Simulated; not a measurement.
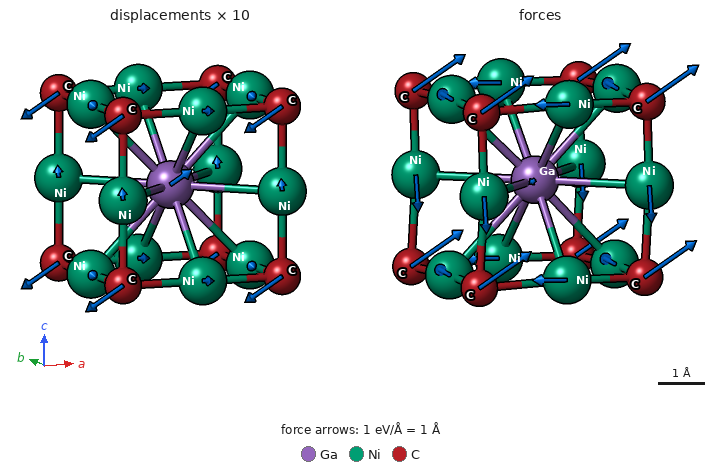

Left: a symmetric starting cell of GaNi₃C, with blue arrows for the displacements applied to it (without the part that the change of the cell carries along). Right: the displaced structure with the computed forces. Besides, the cell is strained by +5.5 % along [1 −1 1] and +2.5 % across it (volume +10.7 %). A ball-and-stick model of the cell of the calculation, seen slightly off an axis.

All numbers below come from DFT PBE, scalar-relativistic, plane waves, PAW. Settings: plane-wave cutoff 420 eV; k-point mesh 9 × 9 × 9; occupations gaussian; smearing width 0.1 eV; no spin polarisation.

Q: Where do the forces point?

A: Atoms are displaced by up to 0.11 Å (root mean square over those that move 0.06 Å) relative to the cell: C 0.11 Å along [−1 1 −1], Ga 0.07 Å along [1 −1 1]. No relaxation follows. The starting cell wasn't computed here and needn't be at equilibrium, so the pressure needn't be due to the change alone. The pressure is −13.2 GPa (not all of it need come from the change, since the unchanged cell can be under pressure at this level too). The principal stresses (compression positive) are −14.8 GPa along [1 −1 1] and −12.4 GPa across it. The largest force is 1.5 eV/Å, on the C atom, along [1 −1 1]. The forces mostly point back along the displacements (cosine −0.88). Near-neighbour distances before and after: Ga–Ni 2.670 → 2.731 to 2.846 Å, C–Ni 1.888 → 1.859 to 2.052 Å. The space group (tolerance 0.01 Å) goes from Pm-3m (No. 221) to R3m (No. 160).

Run time: the PBE single point behind this (5 atoms in its input) needed 45 s of wall time on one thread of Arm Neoverse N1, with a peak memory of 0.43 GiB. Launch command: `dft run input.yaml --threads 1 --pin off --max-ram 2560MiB --backend cpu --events-out ev --progress --plain --runs-dir out`. The host was shared, so the time is rough. The program was a development build.
